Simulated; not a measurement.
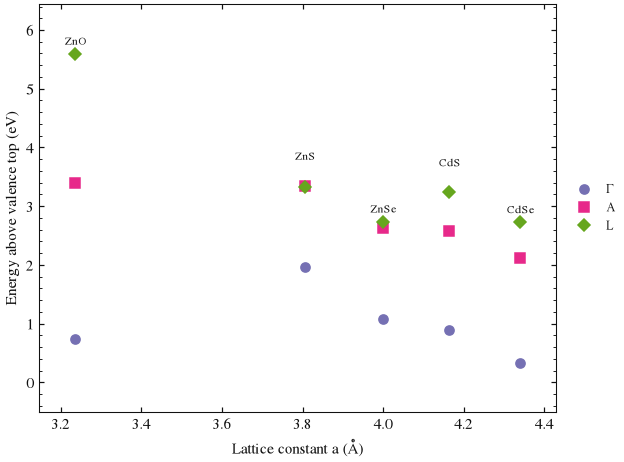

Lowest conduction level at each named k point, counted from the valence-band top at Γ, for five wurtzite crystals against the lattice constant, each in a cell relaxed with r2SCAN. All by the program with LDA, without spin-orbit coupling, no moments; potentials: built-in PAW set.

> Does the value at Γ follow the lattice constant?

No: there is no clear trend (correlation −0.23). More than one element changes from compound to compound, so size isn't the only cause. The lowest value is 0.33 eV (CdSe) and the highest 1.96 eV (ZnS).

> With the valence top at Γ, which of these have their lowest conduction level there too?

ZnO, ZnS, ZnSe, CdS and CdSe (direct among these points).

| compound | a (Å) | k mesh | Γ (eV) | A (eV) | L (eV) |
| --- | --- | --- | --- | --- | --- |
| ZnO | 3.235 | 12×12×6 | 0.74 | 3.39 | 5.59 |
| ZnS | 3.805 | 12×12×4 | 1.96 | 3.35 | 3.32 |
| ZnSe | 4.000 | 12×12×4 | 1.07 | 2.62 | 2.74 |
| CdS | 4.165 | 12×12×4 | 0.89 | 2.57 | 3.24 |
| CdSe | 4.341 | 12×12×4 | 0.33 | 2.11 | 2.72 |

The PAW data sets were made with another functional. LDA, GGA and most meta-GGA functionals understate gaps. ZnSe and CdSe: spin-orbit coupling is left out, which matters for Se. The usual form of ZnS is zincblende, though both occur. The usual form of ZnSe is zincblende.

Run times: 5 timed runs behind this (LDA single point; inputs of 4 atoms) took 3.2 to 29 s of wall time each (median 16 s), on 2 threads of Arm Neoverse N1 (where recorded). Launch command: `dft run input.yaml --threads 2 --pin off --max-ram 2211MiB --backend cpu --events-out ev --progress --plain --runs-dir out`. Some hosts were shared, and the program was a development build.
